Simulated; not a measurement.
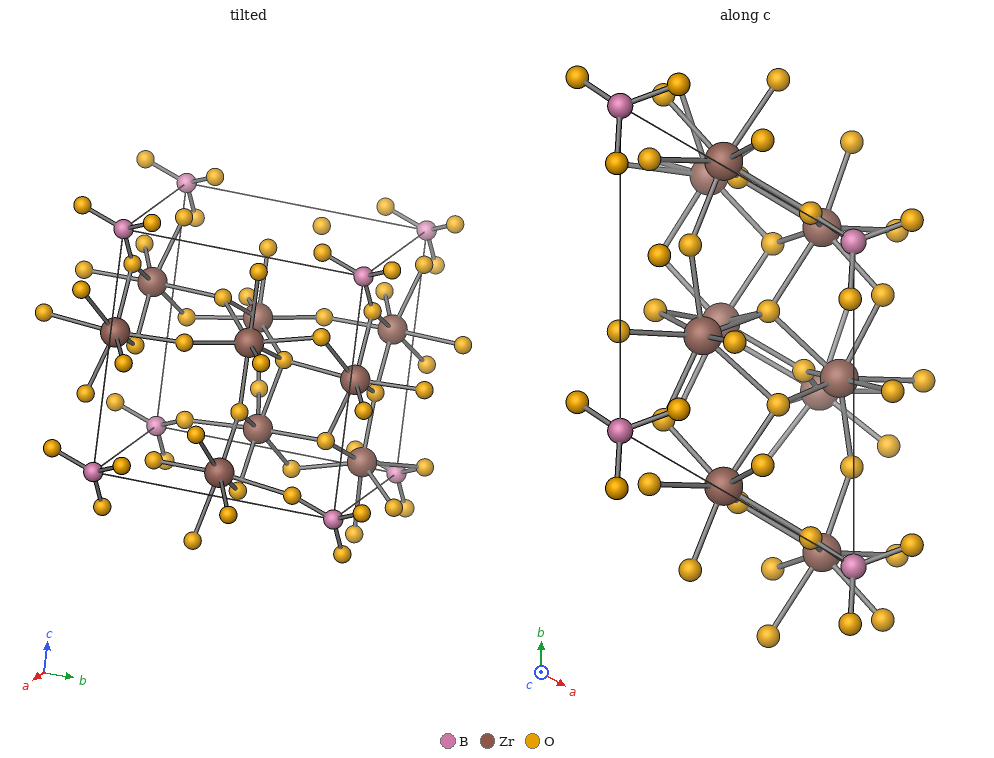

Ball-and-stick representation of a periodic structure, projected slightly off an axis and along the c axis. The cell (the run's own, in a reduced setting) is outlined; an atom on or near a face, edge or corner is repeated at each equivalent position. A few atoms beyond the faces are included.

Cell constants: a = 6.791 Å, b = 7.319 Å, c = 7.319 Å, α = 90.59°, β = 116.46°, γ = 116.46°.

Bonds shown: B–O up to 1.74 Å, O–Zr up to 2.62 Å (cut-off distances).

The composition is Zr$_{7}$BO$_{16}$.

> Describe the environment of the Zr atoms.

Seven O at about 2.0 to 2.3 Å. Not all metal-metal contacts are counted.

> What is B bonded to?

Each B has three O in a distorted trigonal planar arrangement at about 1.4 Å.

> How do the bonded atoms link up through the crystal?

The bonds build a three-dimensional framework.

The initial geometry was a structure as deposited in the Crystallography Open Database, repeated into a supercell with a point defect put in. The atoms were relaxed in a fixed cell with DFT, PBE, plane-wave PAW, scalar-relativistic.

Cost: the run behind this (24 atoms in its input) took 22 min on one thread of Arm Neoverse N1. Launch command: `dft run input.yaml --threads 1 --pin off --max-ram 3072MiB --backend cpu --events-out ev --progress --plain --runs-dir out`. The host was shared, and the program was a development build.
